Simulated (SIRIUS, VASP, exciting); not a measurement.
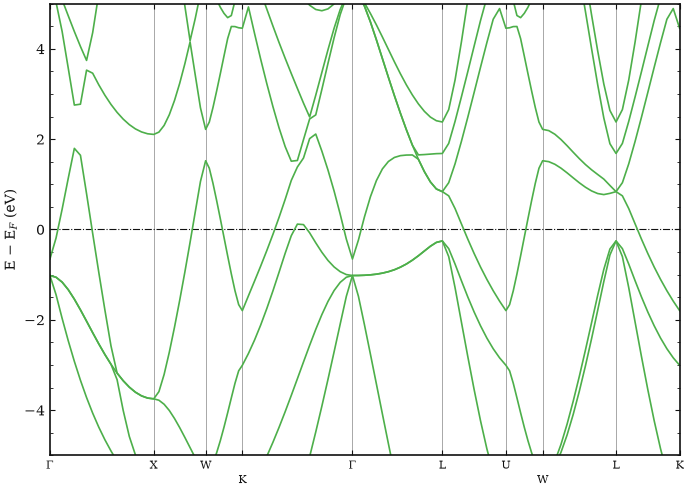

Band structure. Energies are counted from the Fermi level. The path runs straight from each named point to the next.

### Which system does the plot belong to?
A. CdI2-type PtSe$_{2}$, space group P-3m1 (No. 164), 3 atoms in the cell (a = 3.724 Å, c = 5.062 Å (hexagonal axes)); PBE
B. rocksalt SnSb, space group Fm-3m (No. 225), 2 atoms in the primitive cell, cell squeezed (cubic a = 5.691 Å); BP86
C. zincblende MgS, space group F-43m, 2 atoms in the primitive cell (cubic a = 5.666 Å); optPBE-vdW

B. A metal: bands cross the Fermi level along this path. A face-centred cubic lattice: the path Γ–X–W–K–Γ–L–U–W–L–K runs through the special points of its Brillouin zone.

Method: BP86, all-electron FP-LAPW (Koelling-Harmon valence), no spin polarisation, no spin-orbit coupling, 8×8×8 k mesh, Gaussian smearing of 0.1 eV (SIRIUS 7.12.0).

Spin-orbit coupling is left out, which matters for Sb and Sn. Most measured crystals of this composition in the Crystallography Open Database have another space group (No. 166). Bands are joined in order of energy, so crossings between the computed points show as kinks or gaps.

Run times: on one thread of AMD EPYC 9R45 (Zen 5) or Arm Neoverse V2, BP86 band structure in SIRIUS (2 atoms), 59 s. The hosts were shared, so the times are rough.
